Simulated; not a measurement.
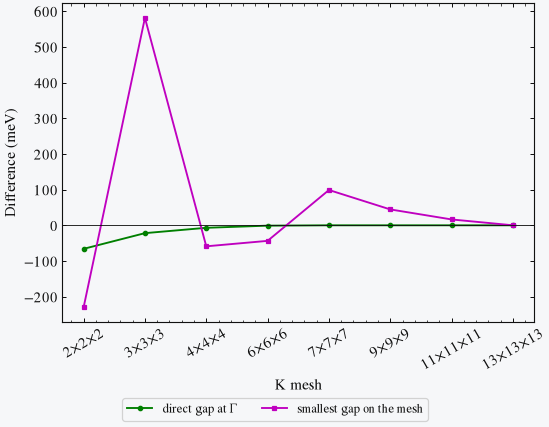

Gaps of zincblende BeSe, space group F-43m, 2 atoms in the primitive cell (cubic a = 5.070 Å) as the k mesh is raised, all else fixed. The plot shows differences from the last run. Method: PBEsol, all-electron LAPW, no spin polarisation, no spin-orbit coupling, Fermi-Dirac smearing of 0.05 eV.

**How well are these gaps converged with the k mesh?**

The direct gap at Γ starts −66 meV from the last run and stays within 10 meV of it from 4×4×4 on. The smallest gap on the mesh also hangs on how near the points fall to the band edges: over the last three meshes it lies between 2.429 and 2.473 eV, so it isn't settled to 10 meV.

| k mesh | direct gap at Γ (eV) | smallest gap on the mesh (eV) |
| --- | --- | --- |
| 2×2×2 | 4.478 | 2.199 |
| 3×3×3 | 4.522 | 3.010 |
| 4×4×4 | 4.537 | 2.370 |
| 6×6×6 | 4.543 | 2.385 |
| 7×7×7 | 4.544 | 2.528 |
| 9×9×9 | 4.544 | 2.473 |
| 11×11×11 | 4.544 | 2.445 |
| 13×13×13 | 4.544 | 2.429 |

Spin-orbit coupling is left out, which matters for Se. LDA, GGA and most meta-GGA functionals understate gaps.

Time and hardware: 8 timed runs behind this needed 3.2 to 31 s of wall time each (median 7.6 s), on one thread of Intel Xeon at 2.5 GHz (Skylake/Cascade Lake). Launch command: `dft run input.yaml --threads 1 --pin off --max-ram 3072MiB --backend cpu --events-out ev --progress --plain --runs-dir out`. The hosts were shared, and the program was a development build.
